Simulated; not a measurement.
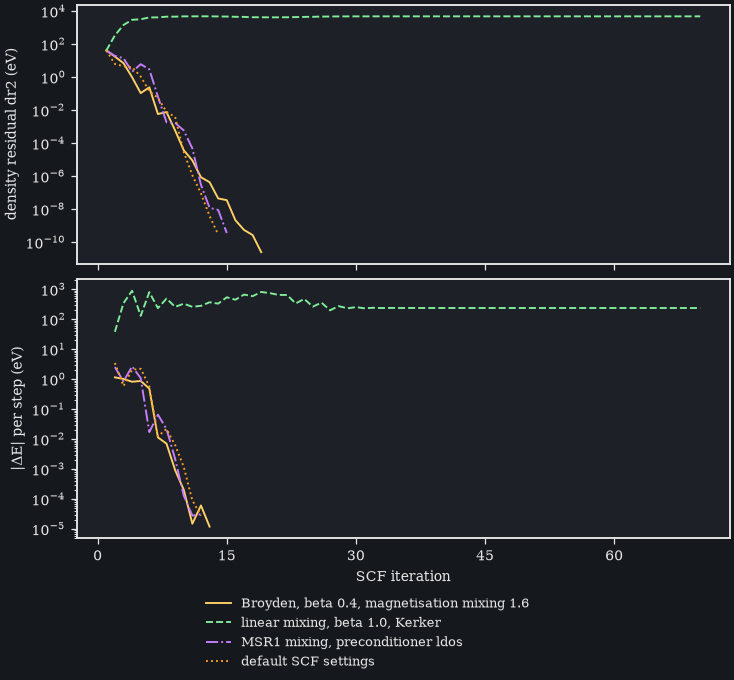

Several SCF runs on one cell, each with SCF settings of its own.
System: FeS₂ (Pa-3, 12 atoms in the cell).
Method: DFT, PBE, PAW, plane waves, scalar-relativistic; cutoff 420 eV, 4×4×4 k-mesh, Fermi–Dirac smearing of 0.05 eV, collinear spins.

Q: Which runs converged, and in how many iterations?

A: “default SCF settings” converged in 14 iterations. “MSR1 mixing, preconditioner ldos” converged in 15 iterations. “Broyden, beta 0.4, magnetisation mixing 1.6” converged in 19 iterations. “linear mixing, beta 1.0, Kerker” stopped unconverged after 70 (the residual grew by about 2 orders of magnitude and ended in a two-step oscillation).

The converged runs agree in energy within 1 meV per atom.

Cost: 4 timed runs behind this (inputs of 12 atoms; 1 unconverged or failed) lasted 13 s to 4 min of wall time each, on 2 threads of Arm Neoverse V2. The hosts were shared, and the program was a development build.
